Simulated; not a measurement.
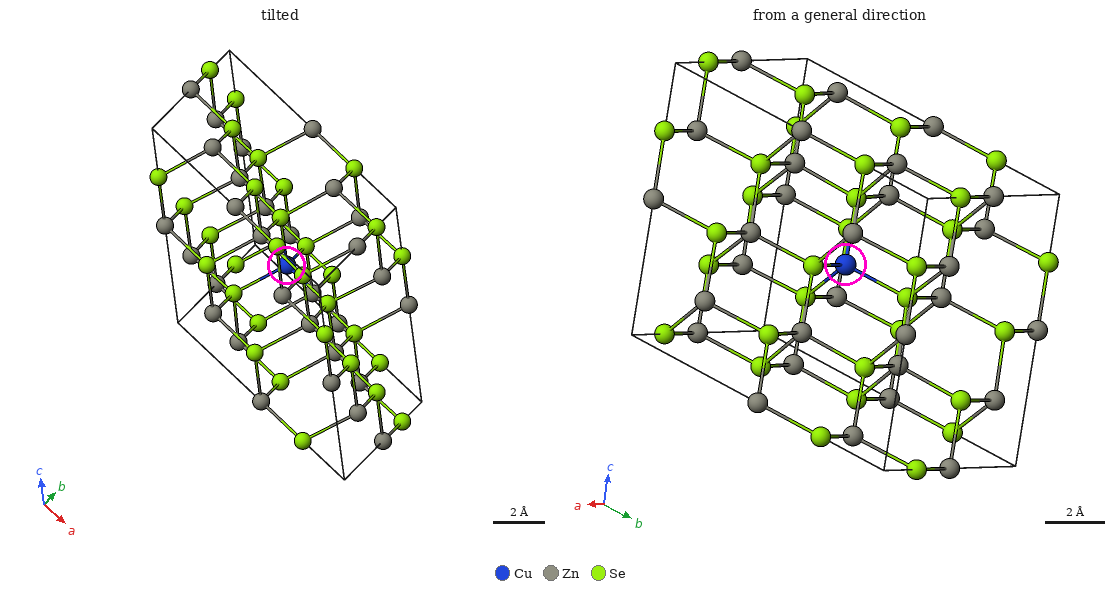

The figure gives a ball-and-stick picture of the atoms, viewed slightly off an axis and from a general direction. The lines enclose the supercell; boundary atoms appear with their images. The host is ZnSe, in a cell of 32 sites, and the cell carries a charge of -1. A ring marks the defect's site.

### Identify the point defect.

Copper on a zinc site (a substitutional impurity). It is bonded to four Se in a tetrahedral arrangement at about 2.4 Å.

The atoms were relaxed in the host's cell with DFT PBEsol, scalar-relativistic, plane waves, PAW.

The PBEsol relaxation behind this (32 atoms in its input) took 41 s on 8 threads of Arm Neoverse V1, with a peak memory of 2.3 GiB. The machine was shared, and the program was a development build.
